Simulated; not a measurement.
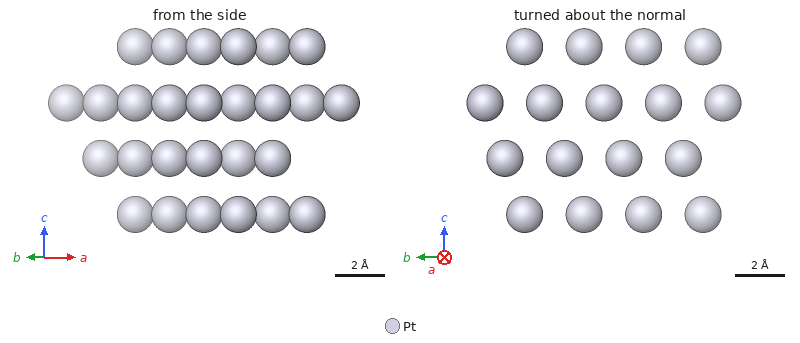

A spheres-only picture of a periodic slab, seen from the side and turned about the normal. The surface normal points up in side views; the vacuum is left out. 1×2 cells are drawn in the plane, with atoms at the edges repeated.

The cell holds 16 Pt. The slab was cut from bulk Pt (Fm-3m).

Q: Estimate the thickness.

A: About 7 Å from the lowest to the highest atom.

Q: What is the order of the atomic planes, starting from the top?

A: Four planes: Pt / Pt / Pt / Pt.

Q: What is the orientation of the surface?

A: (1 1 1).

The numbers come from an electronic-structure code, DFT PBE, scalar-relativistic, plane waves, PAW, using plane-wave cutoff 420 eV, a 6×6×1 mesh of k-points, Gaussian smearing of 0.1 eV, no spin polarisation.

Q: How large is the work function at the top and at the bottom?

A: 5.72 eV on both faces.

Provenance: a structure based on an entry of the Crystallography Open Database, from which, or from its relaxed cell, a slab was cut. The atoms were relaxed in a fixed cell with the program, DFT PBE, scalar-relativistic, plane waves, PAW, but for eight held in place.

A run of the PBE relaxation behind this (16 atoms in its input) took 87 s (wall time) on 4 threads of Arm Neoverse V1, with a peak memory of 2.4 GiB. The command was `dft run input.yaml --threads 4 --pin off --max-ram 10240MiB --backend cpu --events-out ev --progress --plain --runs-dir out`. The host was shared with other jobs. The program was a development build.
